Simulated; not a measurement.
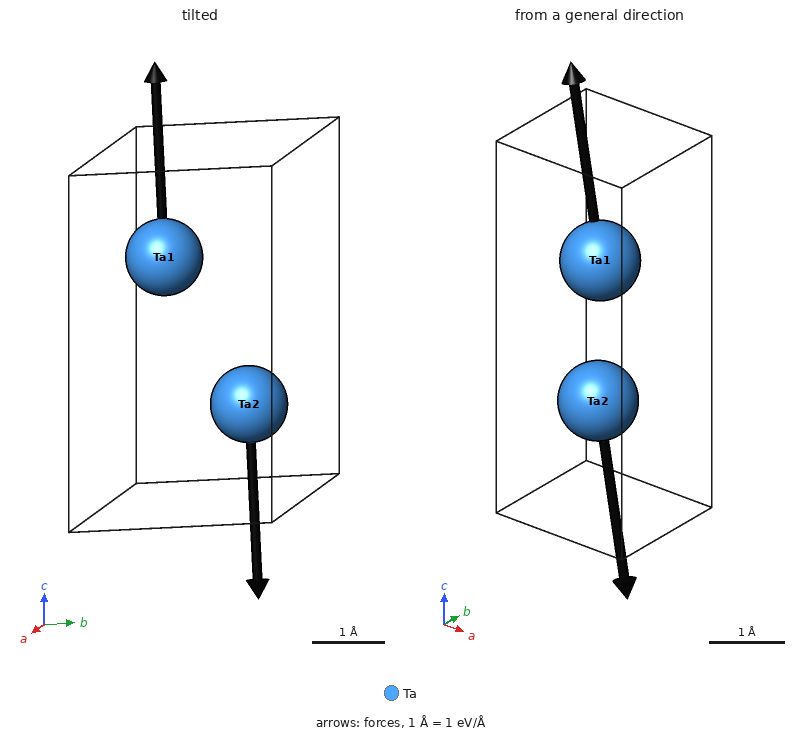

Spheres-only drawing of the structure, looking slightly off an axis and from a general direction. Thin lines show the simulation cell, with boundary atoms drawn in all their periodic places. The arrows are the computed forces on the atoms.

System: Ta. All computed values are from DFT PBEsol, scalar-relativistic, plane waves, PAW. Settings: plane-wave cutoff 420 eV, an 18×18×10 mesh of k-points, Gaussian smearing of 0.15 eV, no spin polarisation.

Q: Do the forces show a relaxed structure?

A: No. The atoms still feel forces of up to about 2.3 eV/Å, far above a usual threshold of 0.01 to 0.03 eV/Å.

Q: Name the atom under the greatest force.

A: Ta1 and Ta2, about 2.3 eV/Å.

The structure was taken from a structure listed in the Materials Project. The cell was then strained or its atoms displaced on purpose. It was run through an electronic-structure code as a DFT input.

Timing: the PBEsol single point behind this (2 atoms in its input) took 35 s (wall time) on one thread of Intel Xeon at 2.7 GHz, with a peak memory of 1 GiB. The host was shared, and the program was a development build.
